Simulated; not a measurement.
# Ba₄MgTi₄O₁₂: geometry relaxation (part 1 of 3)

System: Ba₄MgTi₄O₁₂ (slab, 21 atoms in the cell).
Method: DFT PBEsol, scalar-relativistic, plane waves, PAW, no spin polarisation.

The structure derives from an entry of the Crystallography Open Database. The input holds or restrains some coordinates. It belongs to a series of runs on one base structure; here: start relaxed. Figures and captions count atoms from 1; the log counts them from 0 in places.

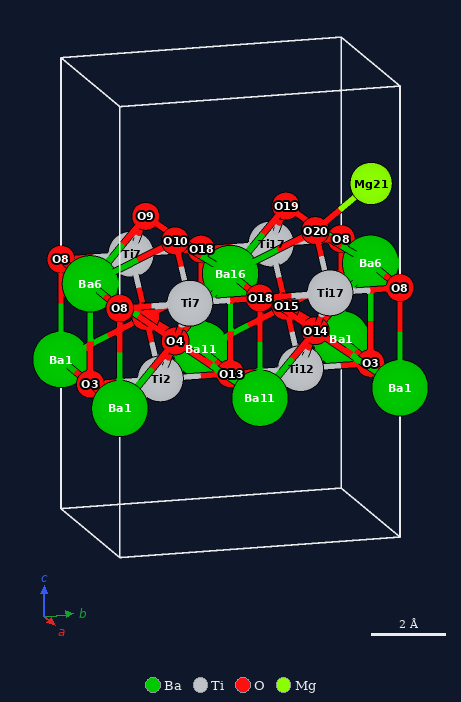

Fig. 1: The starting structure (ball-and-stick view of the cell of the calculation, with the vacuum cut short, seen slightly off an axis; atoms are numbered from 1 in the order of the input). An atom can appear more than once, as a periodic image.

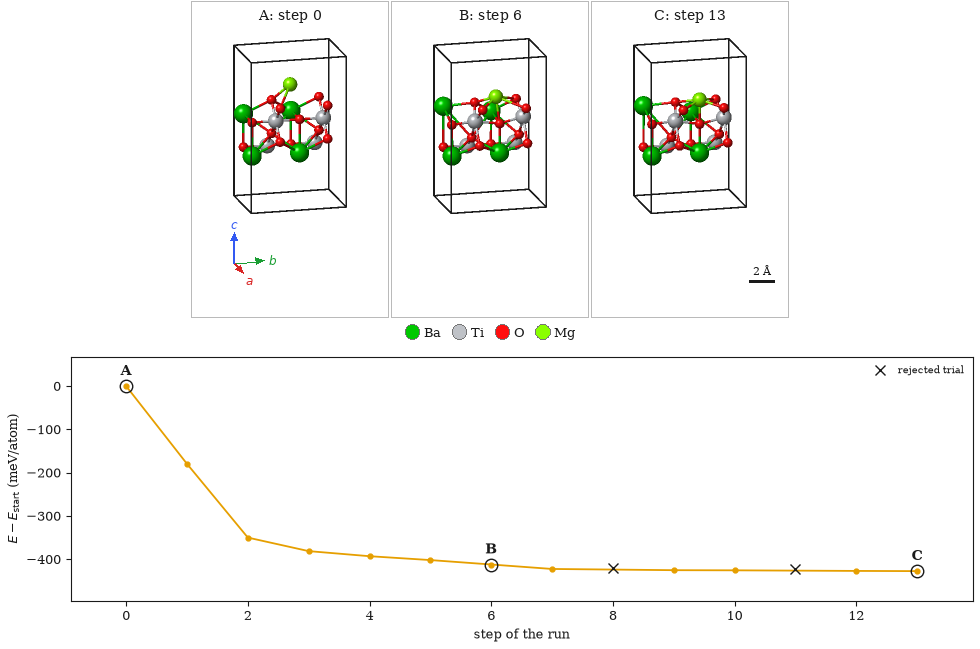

Fig. 2: Frames of the restrained relaxation (ball-and-stick view of the cell of the calculation, with the vacuum cut short (origin shifted), seen slightly off an axis) above the curves, on which the letters mark them (the first geometry is step 0 here and step 1 in the log).

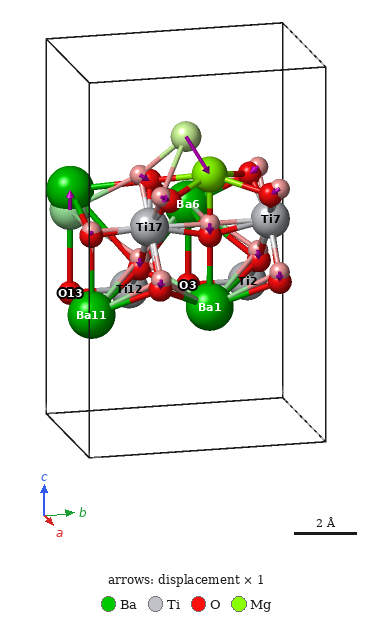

Fig. 3: Start (faint) and end (solid) with the displacements as pink arrows, at true length (ball-and-stick view of the cell of the calculation, with the vacuum cut short (origin shifted), seen slightly off an axis). After 13 geometry steps the energy has fallen by 427 meV per atom. The largest force component left free by the constraints goes from 7 to 0.058 eV/Å. The line search rejected the trial steps at points 8, 11 (counted from 0) and went back. The largest move is that of Mg21, 1.46 Å. By element the largest moves are Mg 1.46 Å, Ba 0.68 Å, O 0.39 Å, Ti 0.06 Å. The lattice vectors keep their values. Distances before and after: O9–Mg21 3.583 → 2.204 Å, O10–Mg21 3.119 → 2.153 Å, O8–Mg21 2.960 → 2.050 Å, O13–Ba16 2.807 → 3.487 Å. New near contacts form: O10–Mg21 (3.12 → 2.15 Å), O8–Mg21 (2.96 → 2.05 Å), O9–Mg21 (3.58 → 2.20 Å). Among the angles that change: Ba16–O18–Ba16 180.0° → 147.2°, Ti7–O8–Ti17 180.0° → 156.8°, Ba1–O15–Ba16 180.0° → 159.3°. (Atoms are counted from 1 in the order of the input.)

These pictures come from the run below.

Input file:
```yaml
accuracy: low
crystal:
  lattice:
    - [5.614428, 0.0, 0.0]
    - [0.0, 7.94, 0.0]
    - [0.0, 0.0, 17.210821]
  atoms:
    - { symbol: Ba, position: [0.0, 0.0, 0.058103] }
    - { symbol: Ti, position: [0.5, 0.25, 0.058103] }
    - { symbol: O, position: [0.5, 0.0, 0.058103] }
    - { symbol: O, position: [0.75, 0.25, 0.1396567] }
    - { symbol: O, position: [0.25, 0.25, 0.1396567] }
    - { symbol: Ba, position: [0.5, 0.0, 0.2212105] }
    - { symbol: Ti, position: [0.0, 0.25, 0.2212105] }
    - { symbol: O, position: [0.0, 0.0, 0.2212105] }
    - { symbol: O, position: [0.25, 0.25, 0.3027642] }
    - { symbol: O, position: [0.75, 0.25, 0.3027642] }
    - { symbol: Ba, position: [0.0, 0.5, 0.058103] }
    - { symbol: Ti, position: [0.5, 0.75, 0.058103] }
    - { symbol: O, position: [0.5, 0.5, 0.058103] }
    - { symbol: O, position: [0.75, 0.75, 0.1396567] }
    - { symbol: O, position: [0.25, 0.75, 0.1396567] }
    - { symbol: Ba, position: [0.5, 0.5, 0.2212105] }
    - { symbol: Ti, position: [0.0, 0.75, 0.2212105] }
    - { symbol: O, position: [0.0, 0.5, 0.2212105] }
    - { symbol: O, position: [0.25, 0.75, 0.3027642] }
    - { symbol: O, position: [0.75, 0.75, 0.3027642] }
    - { symbol: Mg, position: [0.9012609, 0.9176904, 0.3858515] }
basis:
  ecutwfc: 420.0
kpoints:
  mp_grid: { grid: [2, 1, 1] }
hamiltonian:
  xc: pbesol
scf:
  occupations: { method: fermi_dirac, width: 0.02 }
  lower_state_search: "off"
relax:
  f_tol: 0.08
  max_steps: 25
  adjacent_minimum: "off"
  constraints: [{ sites: [0, 1, 2, 10, 11, 12] }]
```

Run as:
```bash
dft run input.yaml --threads 1 --pin off --max-ram 3072MiB --backend cpu --events-out ev --progress --plain --runs-dir out
```

Output:
```
Engine: dft, aarch64-unknown-linux-gnu
Pseudopotentials: kind: paw
Pseudopotential: Ba, paw, valence charge 10, recommended cutoff 420 eV (normal), Ba.paw
Pseudopotential: Ti, paw, valence charge 12, recommended cutoff 420 eV (normal), Ti.paw
Pseudopotential: O, paw, valence charge 6, recommended cutoff 420 eV (normal), O.paw
Pseudopotential: Mg, paw, valence charge 10, recommended cutoff 420 eV (normal), Mg.paw
Functional definition: PBEsol
  exchange = pbesol_x
  correlation = pbesol_c
Crystal: 21 atoms, lattice volume = 767.234 Å³
Basis set: ecut = 420 eV, 15013 PW (Γ), exchange–correlation on 80×108×240 points (8 copies of the dense FFT grid, shifted against one another)
Bands: 106, of which v1, the nominal top of the filled ones, is band 85 counted from 1 (84 counted from 0)
Symmetry: 1 space group operations
Space group: P1 (ITA 1), of the structure as read, at distance tolerance 9.2e-5 Å
k-points: 2
Non-local potential: Ba, projectors of the file, l = 0: 3, l = 1: 2, l = 2: 2, l = 3: 2
Non-local potential: Ti, projectors of the file, l = 0: 3, l = 1: 2, l = 2: 3, l = 3: 1
Non-local potential: O, projectors of the file, l = 0: 2, l = 1: 2, l = 2: 1
Non-local potential: Mg, projectors of the file, l = 0: 3, l = 1: 2, l = 2: 1
PAW form: soft (Blöchl's): semilocal exchange-correlation on the pseudo side does not see the compensation charge
PAW frozen core: Ba, regenerated for the run's functional, and the local potential with it (the file was generated under x = pbe(κ = 0.804, μ = 0.2195149727645171), c = pbe(β = 0.06672455060314922))
PAW frozen core: Ti, regenerated for the run's functional, and the local potential with it (the file was generated under x = pbe(κ = 0.804, μ = 0.2195149727645171), c = pbe(β = 0.06672455060314922))
PAW frozen core: O, regenerated for the run's functional, and the local potential with it (the file was generated under x = pbe(κ = 0.804, μ = 0.2195149727645171), c = pbe(β = 0.06672455060314922))
PAW frozen core: Mg, regenerated for the run's functional, and the local potential with it (the file was generated under x = pbe(κ = 0.804, μ = 0.2195149727645171), c = pbe(β = 0.06672455060314922))
PAW one-centre angular grid: Ba, 194 points (default); XC on 64 Gauss nodes
PAW one-centre angular grid: Ti, 590 points (default); XC on 64 Gauss nodes
PAW one-centre angular grid: O, 110 points (default); XC on 64 Gauss nodes
PAW one-centre angular grid: Mg, 110 points (default); XC on 64 Gauss nodes
Initial density: superposition of atomic densities (neutral atoms: chi_scale 0, normalization atom), corrected by the library's trained network
Initial wavefunctions: pseudopotential atomic-orbital guess
Functional: x = pbesol(κ = 0.804, μ = 0.12345679012345678), c = pbesol(β = 0.046)
SCF iter   1: F=—  HF=-42005.130929 eV  |F-HF|=—  |Δ(HF+E_count)|=         —  Δρ=1.04e-2  dr2=3.09e0  ethr=1.77e-3  ⟨swp⟩=8.5  Hψ=1013  notcnv=0  defer=4
preconditioner: auto → LDOS  [metal: Δε(μ)=0.030 eV  Ē_g=9.410 eV  σ=0.020 eV  W_gap=0.36  n_scr=120 (ndim 8)  ℏωp=14.8 eV  f_vac=0.541  D(μ)=27.22/eV (n_scr^D=210)  β→1.0]
SCF iter   2: F=—  HF=-42004.970547 eV  |F-HF|=—  |Δ(HF+E_count)|=   1.60e-1  Δρ=8.85e-3  dr2=6.41e-1  ethr=1.77e-3  ⟨swp⟩=2.0  Hψ=324  notcnv=0  defer=19
SCF iter   3: F=—  HF=-42004.953948 eV  |F-HF|=—  |Δ(HF+E_count)|=   1.66e-2  Δρ=4.23e-3  dr2=3.03e-1  ethr=3.77e-4  ⟨swp⟩=2.5  Hψ=291  notcnv=0  defer=19
SCF iter   4: F=—  HF=-42004.939975 eV  |F-HF|=—  |Δ(HF+E_count)|=   1.40e-2  Δρ=2.19e-3  dr2=1.27e-1  ethr=1.79e-4  ⟨swp⟩=2.0  Hψ=209  notcnv=0  defer=19
SCF iter   5: F=—  HF=-42004.945892 eV  |F-HF|=—  |Δ(HF+E_count)|=   5.92e-3  Δρ=1.36e-3  dr2=2.65e-2  ethr=7.49e-5  ⟨swp⟩=2.0  Hψ=216  notcnv=0  defer=19
SCF iter   6: F=—  HF=-42004.948149 eV  |F-HF|=—  |Δ(HF+E_count)|=   2.26e-3  Δρ=1.57e-3  dr2=4.38e-2  ethr=1.56e-5  ⟨swp⟩=2.5  Hψ=240  notcnv=0  defer=19
SCF iter   7: F=—  HF=-42004.947252 eV  |F-HF|=—  |Δ(HF+E_count)|=   8.98e-4  Δρ=6.51e-4  dr2=1.02e-2  ethr=1.56e-5  ⟨swp⟩=2.0  Hψ=206  notcnv=0  defer=19
SCF iter   8: F=—  HF=-42004.947333 eV  |F-HF|=—  |Δ(HF+E_count)|=   8.19e-5  Δρ=5.49e-4  dr2=6.44e-3  ethr=6.00e-6  ⟨swp⟩=2.0  Hψ=231  notcnv=0  defer=19
SCF iter   9: F=—  HF=-42004.947309 eV  |F-HF|=—  |Δ(HF+E_count)|=   2.48e-5  Δρ=3.06e-4  dr2=1.58e-3  ethr=3.79e-6  ⟨swp⟩=1.0  Hψ=192  notcnv=0  defer=19
SCF iter  10: F=—  HF=-42004.947382 eV  |F-HF|=—  |Δ(HF+E_count)|=   7.29e-5  Δρ=1.54e-4  dr2=4.33e-4  ethr=9.31e-7  ⟨swp⟩=1.5  Hψ=193  notcnv=0  defer=19
SCF iter  11: F=—  HF=-42004.947449 eV  |F-HF|=—  |Δ(HF+E_count)|=   6.71e-5  Δρ=1.12e-4  dr2=2.34e-4  ethr=2.55e-7  ⟨swp⟩=2.0  Hψ=207  notcnv=0  defer=19
SCF iter  12: F=—  HF=-42004.947445 eV  |F-HF|=—  |Δ(HF+E_count)|=   3.56e-6  Δρ=8.47e-5  dr2=1.43e-4  ethr=1.38e-7  ⟨swp⟩=1.0  Hψ=192  notcnv=0  defer=19
SCF iter  13: F=-42004.947404 eV  HF=-42004.947438 eV  |F-HF|=3.37e-5  |Δ(HF+E_count)|=   7.09e-6  Δρ=5.48e-5  dr2=4.55e-5  ethr=5.88e-8  ⟨swp⟩=3.0  Hψ=670  notcnv=0
SCF 1 converged in 13 iterations: F = -42004.947404 eV  dr2 = 4.55e-5
  greatest PAW one-centre occupation: 1.000 electrons in one spin orbital (limit 2), on the Mg atom at site 20 (counted from 0), in its partial waves of l = 0
relax step   1: F+E_penalty+E_count = -42004.94740423 eV  Δ(F+E_penalty+E_count) = +0.000e0 eV  max|allowed force component| = 6.990e0 eV/Å  Δτ_max = 0.0000 Å  (13 SCF iters, dr2 threshold 1.00e-4 eV, accepted)
Initial density: handed on by an earlier stage of this run
Initial wavefunctions: those handed on with the density
iter 1 solved again at ethr=1.15e-3 eV; its pass at ethr=3.10e-3 eV (dr2=1.96e0 eV) is discarded
SCF iter   1: F=—  HF=-42009.086992 eV  |F-HF|=—  |Δ(HF+E_count)|=         —  Δρ=1.34e-2  dr2=1.98e0  ethr=1.15e-3  ⟨swp⟩=1.0  Hψ=766  notcnv=0  defer=12
preconditioner: auto → LDOS  [metal: Δε(μ)=0.016 eV  Ē_g=9.594 eV  σ=0.020 eV  W_gap=0.19  n_scr=120 (ndim 8)  ℏωp=14.8 eV  f_vac=0.544  D(μ)=30.89/eV (n_scr^D=260)  β→1.0]
SCF iter   2: F=—  HF=-42009.604348 eV  |F-HF|=—  |Δ(HF+E_count)|=   5.17e-1  Δρ=3.63e-2  dr2=1.61e1  ethr=1.15e-3  ⟨swp⟩=3.5  Hψ=471  notcnv=0  defer=16  recentre
SCF iter   3: F=—  HF=-42008.807150 eV  |F-HF|=—  |Δ(HF+E_count)|=   7.97e-1  Δρ=7.11e-3  dr2=5.39e-1  ethr=1.15e-3  ⟨swp⟩=3.0  Hψ=349  notcnv=0  defer=21
SCF iter   4: F=—  HF=-42008.741609 eV  |F-HF|=—  |Δ(HF+E_count)|=   6.55e-2  Δρ=4.38e-3  dr2=7.46e-1  ethr=3.17e-4  ⟨swp⟩=2.0  Hψ=280  notcnv=0  defer=21
SCF iter   5: F=—  HF=-42008.736311 eV  |F-HF|=—  |Δ(HF+E_count)|=   5.30e-3  Δρ=3.35e-3  dr2=5.51e-1  ethr=3.17e-4  ⟨swp⟩=1.5  Hψ=192  notcnv=0  defer=21
SCF iter   6: F=—  HF=-42008.732826 eV  |F-HF|=—  |Δ(HF+E_count)|=   3.49e-3  Δρ=3.14e-3  dr2=3.65e-1  ethr=3.17e-4  ⟨swp⟩=2.0  Hψ=193  notcnv=0  defer=21
SCF iter   7: F=—  HF=-42008.724547 eV  |F-HF|=—  |Δ(HF+E_count)|=   8.28e-3  Δρ=1.62e-3  dr2=6.59e-2  ethr=2.15e-4  ⟨swp⟩=2.0  Hψ=193  notcnv=0  defer=21
[...]
relax step   2: F+E_penalty+E_count = -42008.71965398 eV  Δ(F+E_penalty+E_count) = -3.772e0 eV  max|allowed force component| = 6.544e0 eV/Å  Δτ_max = 0.1995 Å  (13 SCF iters, dr2 threshold 1.00e-4 eV, accepted)
preconditioner: auto → LDOS  [metal: Δε(μ)=0.041 eV  Ē_g=9.998 eV  σ=0.020 eV  W_gap=0.47  n_scr=120 (ndim 8)  ℏωp=14.8 eV  f_vac=0.550  D(μ)=20.29/eV (n_scr^D=128)  β→1.0]
relax step   3: F+E_penalty+E_count = -42012.29537250 eV  Δ(F+E_penalty+E_count) = -3.576e0 eV  max|allowed force component| = 1.686e0 eV/Å  Δτ_max = 0.1972 Å  (13 SCF iters, dr2 threshold 1.00e-4 eV, accepted)
preconditioner: auto → LDOS  [metal: Δε(μ)=0.022 eV  Ē_g=10.401 eV  σ=0.020 eV  W_gap=0.25  n_scr=120 (ndim 8)  ℏωp=14.8 eV  f_vac=0.553  D(μ)=30.93/eV (n_scr^D=260)  β→1.0]
preconditioner: auto → Resta (q_TF=auto, 2.122 Å⁻¹)  ε∞=3.0  [insulator: Δε(μ)=0.321 eV  Ē_g=10.453 eV  σ=0.020 eV  W_gap=1.00  n_scr=120 (ndim 8)  ℏωp=14.8 eV  f_vac=0.554  D(μ)=0.03/eV (n_scr^D=0)  ε∞_Penn≈3.0  vacuum switching on, ρ_ref=7.9e-3 e/Å³  β→0.5]
relax step   4: F+E_penalty+E_count = -42012.95208991 eV  Δ(F+E_penalty+E_count) = -6.567e-1 eV  max|allowed force component| = 7.755e-1 eV/Å  Δτ_max = 0.1948 Å  (16 SCF iters, dr2 threshold 1.00e-4 eV, accepted)
preconditioner: auto → LDOS  [metal: Δε(μ)=0.027 eV  Ē_g=10.520 eV  σ=0.020 eV  W_gap=0.32  n_scr=120 (ndim 8)  ℏωp=14.8 eV  f_vac=0.556  D(μ)=29.08/eV (n_scr^D=232)  β→1.0]
preconditioner: auto → Resta (q_TF=auto, 2.122 Å⁻¹)  ε∞=3.0  [insulator: Δε(μ)=0.321 eV  Ē_g=10.545 eV  σ=0.020 eV  W_gap=1.00  n_scr=120 (ndim 8)  ℏωp=14.8 eV  f_vac=0.557  D(μ)=0.03/eV (n_scr^D=0)  ε∞_Penn≈3.0  vacuum switching on, ρ_ref=8.1e-3 e/Å³  β→0.5]
relax step   5: F+E_penalty+E_count = -42013.19867106 eV  Δ(F+E_penalty+E_count) = -2.466e-1 eV  max|allowed force component| = 5.691e-1 eV/Å  Δτ_max = 0.1937 Å  (11 SCF iters, dr2 threshold 3.99e-5 eV, accepted)
preconditioner: auto → LDOS  [insulator: Δε(μ)=0.699 eV  Ē_g=10.552 eV  σ=0.020 eV  W_gap=0.51  n_scr=120 (ndim 8)  ℏωp=14.8 eV  f_vac=0.559  D(μ)=32.51/eV (n_scr^D=284)  ε∞_Penn≈3.0  β→1.0]
preconditioner: auto → Resta (q_TF=auto, 2.122 Å⁻¹)  ε∞=3.0  [insulator: Δε(μ)=0.250 eV  Ē_g=10.542 eV  σ=0.020 eV  W_gap=1.00  n_scr=120 (ndim 8)  ℏωp=14.8 eV  f_vac=0.560  D(μ)=0.22/eV (n_scr^D=0)  ε∞_Penn≈3.0  vacuum switching on, ρ_ref=8.1e-3 e/Å³  β→0.5]
```

The PBEsol relaxation behind this (21 atoms in its input) took 3.4 min of wall time on one thread of Arm Neoverse V1, with a peak memory of 1 GiB. The host was shared, and the program was a development build.
